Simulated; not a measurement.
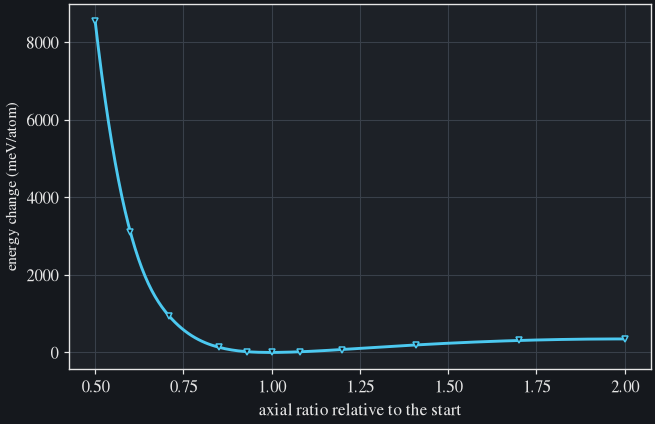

The plot gives the computed energy change against relative axial ratio for Ag, space group Im-3m (No. 229).

Structure:
```yaml
crystal:
  lattice:
    - [-1.65565, 1.65565, 1.65565]
    - [1.65565, -1.65565, 1.65565]
    - [1.65565, 1.65565, -1.65565]
  atoms:
    - { symbol: Ag, position: [0.00000, 0.00000, 0.00000] }
```

Computed with an electronic-structure code: deformation of a crystal at fixed volume, lengths along the axis scaled against those across it, fractional coordinates fixed, by plane-wave density functional theory with PAW datasets, free energies less that of the undisturbed cell, pressure positive in compression; scalar-relativistic. Level: r2SCAN, no spin polarisation.

| setting | value |
| --- | --- |
| wave cutoff | 500 eV |
| k mesh | 22×22×22 |
| occupations | Gaussian |
| smearing width | 0.15 eV |
| k shift | (0, 0, 0) (mesh steps) |
| start | as given |
| path | trigonal |
| axis direction | (0.5774, 0.5774, 0.5774) (Cartesian unit vector) |

From this curve and the settings, what does the calculation give for the pressure at the same points?

The pressure goes from 185 GPa at relative axial ratio 0.50 to 10 GPa at 2.00, not monotonically, with a low of −4 GPa at 1.00, and changes sign near 0.86 and 1.24.

```
axial ratio relative to the start  pressure (GPa)
                             0.50             185
                             0.60              74
                             0.71              22
                             0.85               1
                             0.93              -3
                             1.00              -4
                             1.08              -3
                             1.20              -1
                             1.41               4
                             1.70               9
                             2.00              10
```

Caveats: atoms far too close at some points of the scan; reference crystal is not relaxed.

Timing: 11 of the runs behind this (r2SCAN single point) took 17 to 84 s of wall time each (median 47 s), on one thread of Intel Xeon at 2.5 GHz (Skylake/Cascade Lake). Launch command: `dft run input.yaml --threads 1 --pin off --max-ram 2560MiB --backend cpu --events-out ev --progress --plain --runs-dir out`. The hosts were shared with other jobs. The program was a development build.
